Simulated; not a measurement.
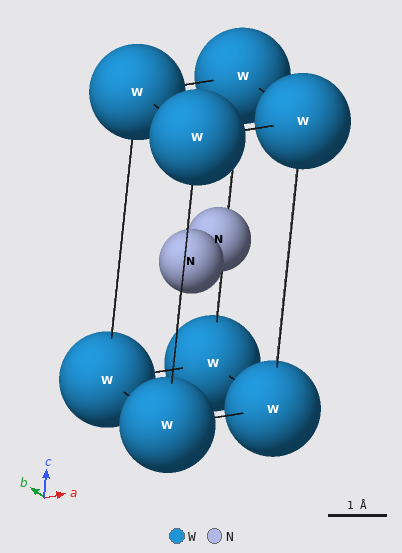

Structure drawing (spheres-only), viewed slightly off an axis. Lines trace the edges of the simulation cell.

```yaml
crystal:
  lattice:
    - [1.46846, 2.54346, 0.00000]
    - [-1.46846, 2.54346, 0.00000]
    - [0.00000, -1.69564, 5.55544]
  atoms:
    - { symbol: W, position: [0.00000, 0.00000, 0.00000] }
    - { symbol: N, position: [0.17700, 0.17700, 0.53100] }
    - { symbol: N, position: [0.82300, 0.82300, 0.46900] }
```

Calculation details: unnamed code, DFT, PAW plane waves, PBE; plane waves to 420 eV, a 13×13×6 grid in reciprocal space, Fermi-Dirac smearing of 0.1 eV, no spin polarisation. The pressure of the cell is -23 GPa.

> Predict the Bader charges.

W +0.40 e; N -0.20 e.

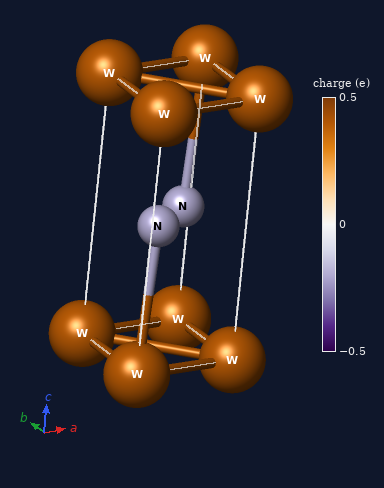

The atoms coloured by those charges.

Where the cell comes from: a structure as deposited in the Crystallography Open Database, scaled to 105.0 % of the listed volume. No relaxation was applied. The program was used for an electronic-structure calculation on it.

At this level of theory the cell isn't at rest (stretched, at -23 GPa), so its distances can differ from those at equilibrium, the more so the softer the solid.

Timing: the run behind this (3 atoms in its input) took 31 s of wall time on one thread (processor not recorded). The program was a development build.
